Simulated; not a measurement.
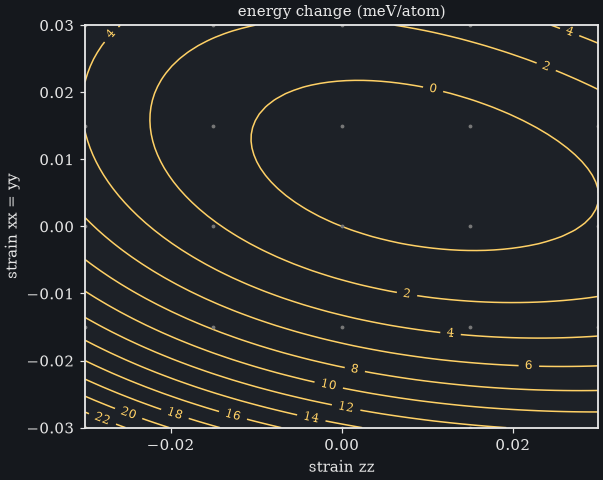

The plot gives the computed map of the energy change over strain zz and strain xx = yy.

Calculation: biaxial strain in the xy plane and strain along z of a crystal, fractional coordinates fixed, by plane-wave density functional theory with PAW datasets, free energies less that of the undisturbed cell, pressure positive in compression. Level: PBE, no spin polarisation.

> For which of these solids was it computed?
A. NaI, Fm-3m (No. 225), 33.9 Å³/atom
B. Sc, P6_3/mmc (No. 194), 25.0 Å³/atom
C. In, I4/mmm (No. 139), 26.2 Å³/atom

A, NaI: energy change from −0.77 meV/atom to 24.09 meV/atom. The others give: In, energy change from −8.26 meV/atom to 62.73 meV/atom; Sc, energy change from −2.20 meV/atom to 39.51 meV/atom.

For In, limits of the calculation: reference crystal is not relaxed.

For NaI, limits of the calculation: reference crystal is not relaxed.

For Sc, limits of the calculation: reference crystal is not relaxed.

Timing: 73 of the runs behind this (PBE single point) took 1.4 to 16 s of wall time each (median 7 s), on one thread of various Arm Neoverse processors. The hosts were shared with other jobs. The program was a development build.
